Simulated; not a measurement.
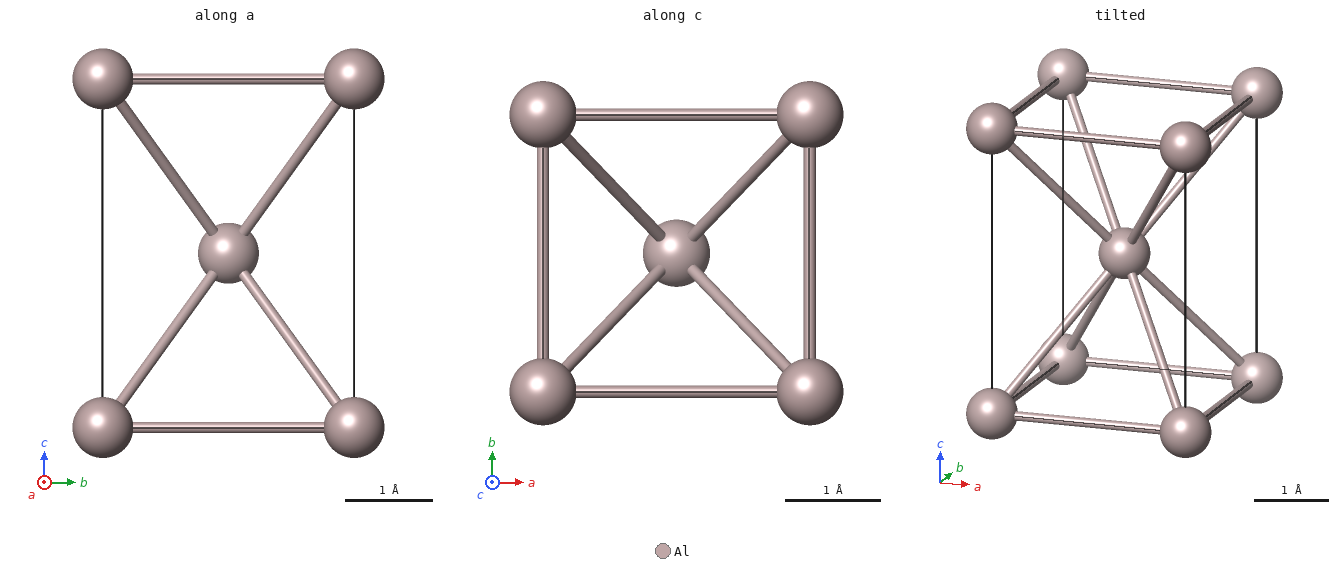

The image is a ball-and-stick drawing of a crystal, viewed along the a axis, along the c axis and slightly off an axis. The wireframe shows the conventional unit cell.

The lattice constants are a = 2.809 Å, b = 2.916 Å, c = 4.048 Å, α = 90.00°, β = 90.00°, γ = 90.00°.

Bonds shown: Al–Al up to 2.95 Å (cut-off distances).

> What is the cell content?

2 (aluminium), counting shared atoms by their share.

> What lattice type does the structure have?

Body-centred orthorhombic.

> What space-group symmetry does the structure have?

Immm (No. 71), with Al on 2a.

The model was built from a structure as deposited in the Crystallography Open Database. The cell was then strained or its atoms displaced on purpose. It was run through an electronic-structure code as a DFT input.

Timing: the PBEsol single point behind this took 2.5 s of wall time on one thread of AMD EPYC 9R45 (Zen 5), with a peak memory of 0.45 GiB. The host was shared, and the program was a development build.
